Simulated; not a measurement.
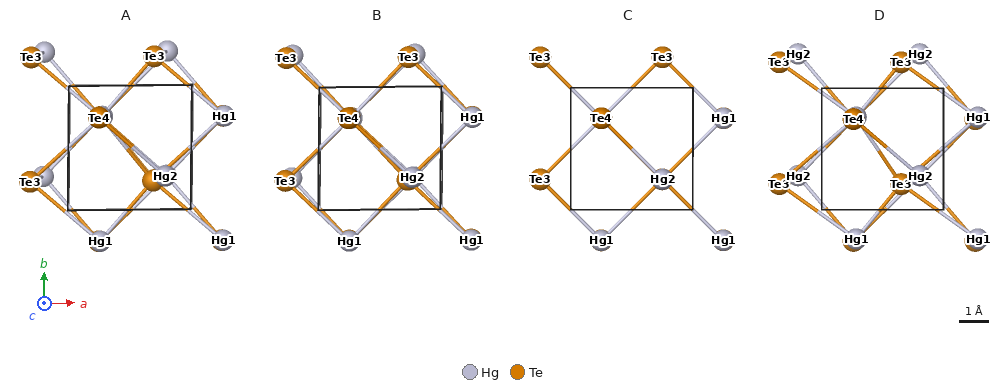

4 geometries from one relaxation of a crystal of HgTe (set up in P1), in shuffled order. The picture is a ball-and-stick view of the cell of the calculation, seen along the c axis.

Case: all atoms moved at random, sigma 0.4 Å for each component; relaxed back.

The calculation used DFT PBEsol, scalar-relativistic, plane waves, PAW. Set-up: plane-wave cutoff 420 eV; k-point mesh 8 × 8 × 6; occupations gaussian; smearing width 0.15 eV; no spin polarisation; cell and atoms relaxed; force threshold 0.01 eV/Å; at most 80 steps.

**Put them in the order of the run, from the start to the converged end.**

D, A, B, C. They are steps 0, 1, 2, 5, at +205 meV per atom, +62.9 meV per atom, +13.1 meV per atom relative to the last. The energy falls by 205 meV per atom in 4 accepted moves (5 points after the start). The largest force component goes from 2.4 to 0.00091 eV/Å. Pressure: 6.18 GPa at the start and −0.01 GPa at the end. The SCF was repeated once at an unchanged geometry on a basis and grid sized afresh for the cell, which shifted the energy by less than 0.05 meV per atom at most. The largest move relative to the cell is that of Te3, 0.46 Å roughly along [3 1 1]. Largest moves by element: Te 0.46 Å, Hg 0.39 Å. The drawn cell changes as follows: a 4.242 → 4.251 Å (+0.2 %), b 4.242 → 4.252 Å (+0.2 %), c 6.009 → 5.987 Å (−0.4 %); the volume changes by +0.1 %. Among the contacts that change: Hg1–Te3 3.581 → 3.008 Å, Hg1–Te3 (another image) 2.522 → 3.008 Å, Hg1–Te4 3.397 → 2.994 Å, Hg1–Te4 (another image) 2.616 → 2.993 Å. Among the angles between lasting bonds that change: Te3–Hg1–Te3 152.4° → 180.0°, Hg1–Te3–Hg1 152.4° → 180.0°, Hg2–Te3–Hg2 153.3° → 179.9°. Within 0.06 Å the space group is P1 at the start and Fm-3m at the end; at a tighter tolerance it can be lower.

Run time: the PBEsol cell relaxation behind this (4 atoms in its input) took 84 s on 2 threads of AMD EPYC 9R45 (Zen 5), with a peak memory of 0.94 GiB. Launch command: `dft run input.yaml --threads 2 --pin off --max-ram 5120MiB --backend cpu --events-out ev --progress --plain --runs-dir out`. The host was shared, so the time is rough. The program was a development build.
